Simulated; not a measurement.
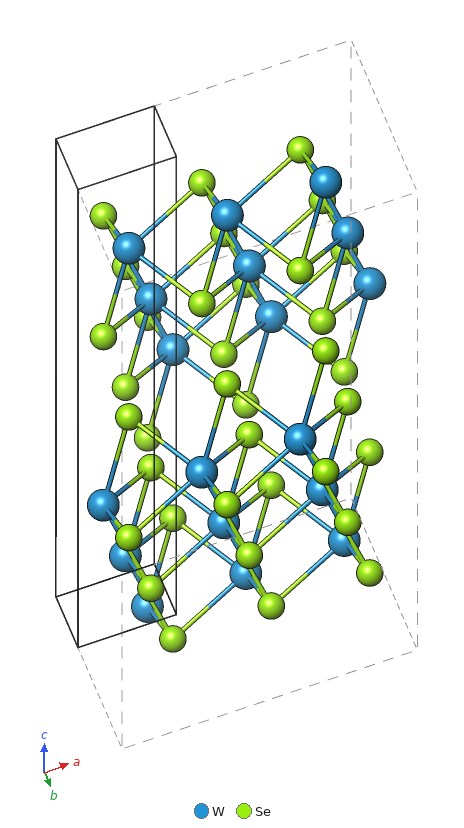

Crystal structure, ball-and-stick style, seen from a general direction. The structure is repeated 3×3×1 times; solid lines mark one unit cell.

WSe2, a = 3.28 Å, b = 3.28 Å, c = 12.78 Å, α = 90.00°, β = 90.00°, γ = 119.99°.

Results below were computed with an electronic-structure code, DFT PBE+D3(BJ), scalar-relativistic, plane waves, PAW; the settings were a kinetic-energy cutoff of 420 eV, a 12×12×2 k-point grid, Gaussian smearing of 0.05 eV, no spin polarisation.

### Is it conducting or gapped at this level?

A semiconductor at this level, with a gap of 0.89 eV on the k-mesh (the true edges may lie between mesh points, so the gap can be somewhat smaller).

It goes back to a structure as deposited in the Crystallography Open Database. What is shown is the relaxed result from DFT PBE+D3(BJ), scalar-relativistic, plane waves, PAW.

Run time: the PBE+D3(BJ) cell relaxation behind this (6 atoms in its input) took 1.9 min on 2 threads of Intel Xeon Platinum 8488C (Sapphire Rapids), with a peak memory of 0.98 GiB. The host was shared, and the program was a development build.
